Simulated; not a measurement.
Take the following structure.

```
S Zr
1.0
     3.72112    0.00000    0.00000
    -1.86056    3.15940    0.00000
     0.00000    0.00000   31.84282
S Zr
2 1
Direct
  0.66528 0.33056 0.45475
  0.33472 0.66944 0.54525
  0.00000 0.00000 0.50000
```

Question: Characterise the structure given above.

Answer: The compound is ZrS$_{2}$. Atoms per cell: 3 (1 Zr, 2 S). S sits among three Zr in a trigonal pyramidal arrangement at 2.56 to 2.57 Å. About every Zr there are six S in an octahedral arrangement at 2.56 to 2.57 Å. Some metal-metal contacts may not be counted. The contacts within bonding distance build ZrS2 layers parallel to (001).

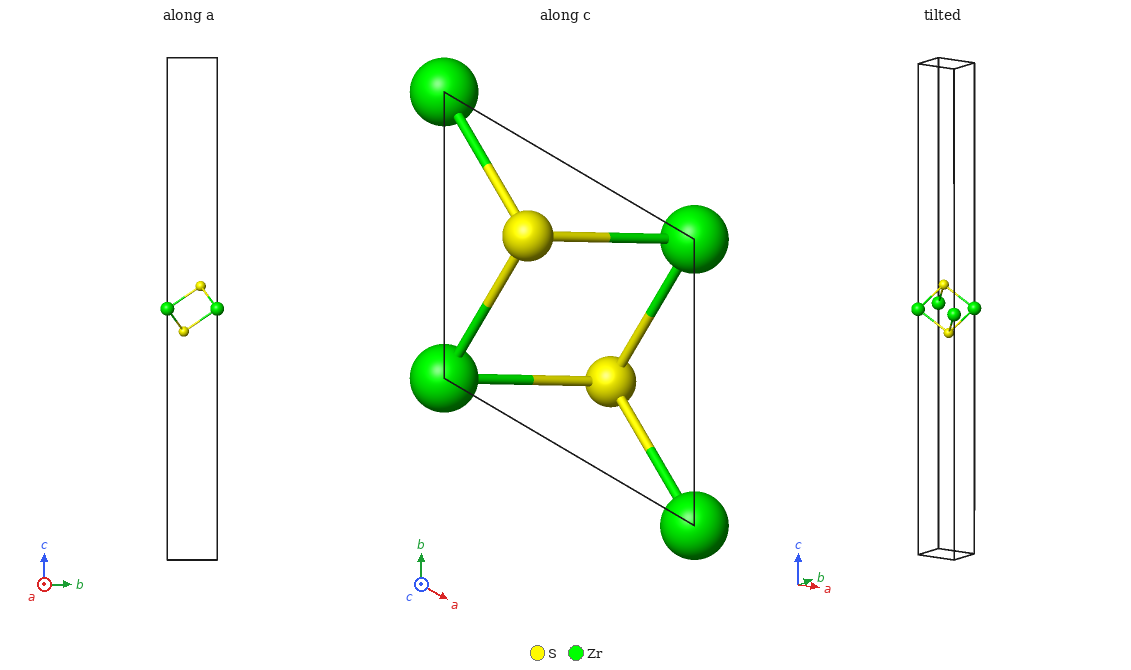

Crystal structure, ball-and-stick style, seen along the a axis, along the c axis and slightly off an axis. The simulation cell is drawn as a box.

The model was built from a structure based on an entry of the Crystallography Open Database, from which a slab or single sheet was cut. The cell was then strained or its atoms displaced on purpose. The atoms were relaxed in a fixed cell with DFT PBE+D3(BJ), scalar-relativistic, plane waves, PAW.

Time and hardware: the PBE+D3(BJ) relaxation behind this (3 atoms in its input) took 68 s of wall time on one thread of Arm Neoverse V1, with a peak memory of 0.62 GiB. Launch command: `dft run input.yaml --threads 1 --pin off --max-ram 2560MiB --backend cpu --events-out ev --progress --plain --runs-dir out`. The host was shared with other jobs. The program was a development build.
